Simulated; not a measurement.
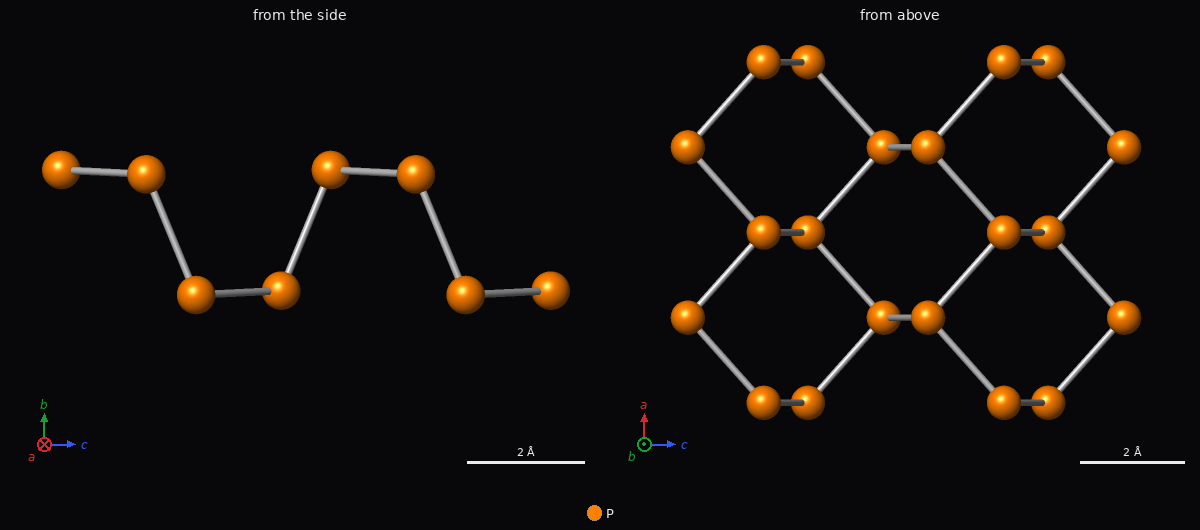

A ball-and-stick picture of a periodic sheet, seen from the side and from above. The surface normal points up in side views; the vacuum is left out. 2×2 cells are drawn in the plane, with atoms at the edges repeated.

The cell holds 4 P.

### What is the thickness of the slab?

About 2.1 Å from the lowest to the highest atom.

### Write the layer sequence, upper face first.

Two planes: P / P.

### How are the atoms bonded?

Around each P lie three P in a trigonal pyramidal arrangement at about 2.2 Å. The contacts within bonding distance build P layers parallel to the surface.

Provenance: a structure listed in the Materials Project. The cell was then strained or its atoms displaced on purpose. It was run through an electronic-structure code as a DFT input.

The PBEsol single point behind this (4 atoms in its input) took 3.6 s on 2 threads of Intel Xeon 6975P-C (Granite Rapids), with a peak memory of 0.62 GiB. The host was shared, so the time is rough. The program was a development build.
